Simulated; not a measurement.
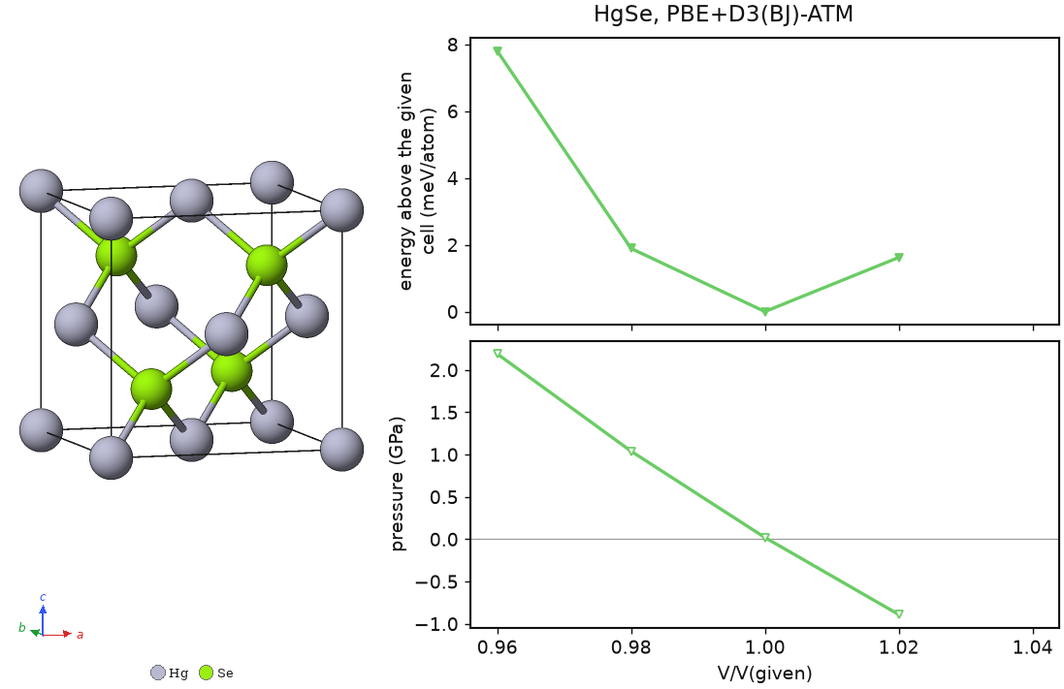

The plot gives the computed energy above the given cell and pressure against V/V(given) for HgSe, space group F-43m (No. 216). The conventional cell is drawn beside the plot.

The given structure:
```xyz
2
Lattice="0.0000 3.0912 3.0912 3.0912 0.0000 3.0912 3.0912 3.0912 0.0000" Properties=species:S:1:pos:R:3 pbc="T T T"
Hg    0.0000    0.0000    0.0000
Se    4.6369    4.6369    4.6369
```

Computed with an electronic-structure code: plane-wave density functional theory, PAW datasets, Gaussian smearing 0.05 eV: equation of state, the given zero-pressure cell scaled in volume with shape and atoms relaxed (as far as symmetry leaves them free). Level: PBE with D3(BJ)-ATM, no spin polarisation. The state reached is without moments.

```
                setting   value
exact exchange fraction       0
          fraction rule   fixed
     exchange screening   0 1/Å
            wave cutoff  420 eV
                 k mesh   6×6×6
```

V(given) is 29.54 Å³/atom.

The point at V/V(given) 1.04 is left out of the plot. What does the calculation give there?

```csv
V/V(given),energy above the given cell (meV/atom),pressure (GPa)
1.04,6.40,-1.69
```

Limits of the calculation: no spin-orbit coupling, which matters for these elements.

Run times: 5 of the runs behind this (inputs of 2 atoms) took 0.65 to 0.73 s of wall time each (median 0.66 s), on 4 threads of Arm Neoverse V1. Launch command: `dft run input.yaml --threads 4 --pin off --max-ram 8192MiB --backend cpu --events-out ev --progress --plain --runs-dir out`. The hosts were shared, and the program was a development build.
